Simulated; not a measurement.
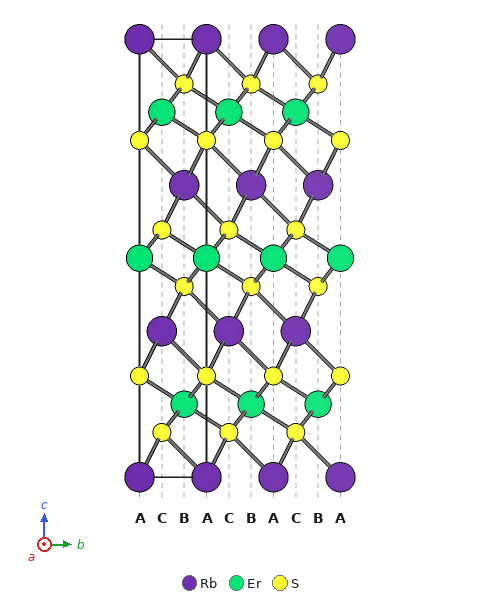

The picture looks along a close-packed row of the hexagonal mesh; c points upwards. The dashed lines mark the three columns A (0, 0), B (1/3, 2/3) and C (2/3, 1/3). The sequence starts with the first layer at or above the cell's origin.

RbErS₂ (space group R-3m, No. 166). Coordinates: a calculation's input that goes back to an entry of the Crystallography Open Database (an earlier step may have relaxed or displaced it).

List the layers of one repeat.

Answer. Rb(A) – S(C) – Er(B) – S(A) – Rb(C) – S(B) – Er(A) – S(C) – Rb(B) – S(A) – Er(C) – S(B) (twelve layers in 22.80 Å).

How are the S layers alone stacked?

Answer. S layers alone: CABCAB, the cubic type.

Which positions between or in the S layers do the other atoms fill?

Answer. Er: three octahedral sites; Rb: three octahedral sites in each hexagonal cell.

What short polytype symbol fits?

Answer. Polytype symbol O3, Delmas's symbol (site of Rb and number of slabs in the repeat).

Heights of the layers:

```json
{"layer": "1", "atoms (column)": "Rb(A)", "height (Å)": "0.00", "to next (Å)": "2.33"}
{"layer": "2", "atoms (column)": "S(C)", "height (Å)": "2.33", "to next (Å)": "1.47"}
{"layer": "3", "atoms (column)": "Er(B)", "height (Å)": "3.80", "to next (Å)": "1.47"}
{"layer": "4", "atoms (column)": "S(A)", "height (Å)": "5.27", "to next (Å)": "2.33"}
{"layer": "5", "atoms (column)": "Rb(C)", "height (Å)": "7.60", "to next (Å)": "2.33"}
{"layer": "6", "atoms (column)": "S(B)", "height (Å)": "9.93", "to next (Å)": "1.47"}
{"layer": "7", "atoms (column)": "Er(A)", "height (Å)": "11.40", "to next (Å)": "1.47"}
{"layer": "8", "atoms (column)": "S(C)", "height (Å)": "12.87", "to next (Å)": "2.33"}
{"layer": "9", "atoms (column)": "Rb(B)", "height (Å)": "15.20", "to next (Å)": "2.33"}
{"layer": "10", "atoms (column)": "S(A)", "height (Å)": "17.53", "to next (Å)": "1.47"}
{"layer": "11", "atoms (column)": "Er(C)", "height (Å)": "19.00", "to next (Å)": "1.47"}
{"layer": "12", "atoms (column)": "S(B)", "height (Å)": "20.47", "to next (Å)": "2.33"}
```

Time and hardware: the run behind this (4 atoms in its input) lasted 1.3 s of wall time on one thread (processor not recorded). The program was a development build.
